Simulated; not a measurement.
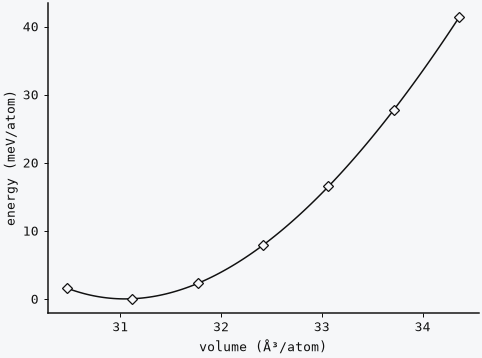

The plot gives the computed energy against volume.

How it was computed, with an electronic-structure code: plane-wave DFT, no spin polarisation; energies at scaled volumes of the given cell, shape and fractions fixed, counted from the fit's minimum, third-order Birch-Murnaghan fit. Level: PBEsol.

For which of these solids was it computed?
A. Pt, P6_3/mmc (No. 194)
B. K₂Te, Fm-3m (No. 225)
C. Pb, C2/m (No. 12)

C, Pb: energy from 0.03 meV/atom to 41.39 meV/atom, V0 31.05 Å³/atom, B0 45.6 GPa. The others give: Pt, energy from 0 meV/atom to 120 meV/atom, V0 15.16 Å³/atom, B0 281 GPa; K₂Te, energy from 0.01 meV/atom to 11.89 meV/atom, V0 44.16 Å³/atom, B0 14.3 GPa.

For Pb, limits of the calculation: spin-orbit coupling left out, heavy elements; the atomic fractions, and in a volume scan the shape, are frozen while scaling, which makes layered, chain and framework solids too stiff.

For Pt, limits of the calculation: spin-orbit coupling left out, heavy elements; the atomic fractions, and in a volume scan the shape, are frozen while scaling, which makes layered, chain and framework solids too stiff.

Cost: 3 timed runs behind this (PBEsol equation of state; inputs of 2 to 3 atoms) took 12 to 49 s of wall time each, on 1 to 2 threads of various Arm Neoverse and Intel Xeon processors. The hosts were shared, so the times are rough. The program was a development build.
